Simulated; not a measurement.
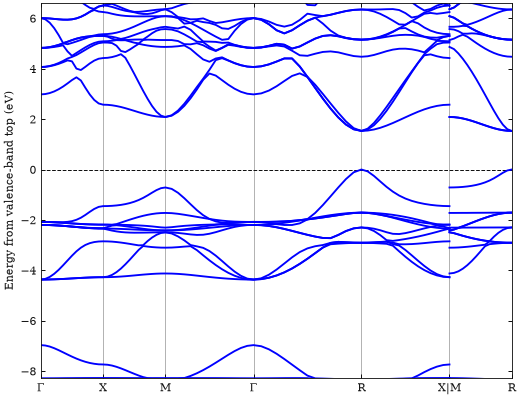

What does this figure show?

Band structure of cubic perovskite-type CsPbBr₃, space group Pm-3m (No. 221), 5 atoms in the cell (cubic a = 5.870 Å). Method: PBE, built-in PAW, no spin polarisation, no spin-orbit coupling, 5×5×5 k mesh, 420 eV cutoff. Energies are counted from the top of the valence band.

The bands leave a gap. The gap along this path is 1.53 eV and direct: both edges lie at R. The top valence level at R is a single band, not degenerate (spin aside). The top valence band spans 2.1 eV and the lowest conduction band 2.3 eV. The direct gaps are 1.53 eV at R, 4.03 eV at X and 2.80 eV at M.

Spin-orbit coupling is left out, which matters for Pb and Br. CsPbBr3 is cubic only at high temperature; at room temperature it is distorted.

The PBE band structure behind this (5 atoms in its input) needed 17 s on 2 threads of Arm Neoverse N1, with a peak memory of 0.57 GiB. The host was shared, so the time is rough. The program was a development build.
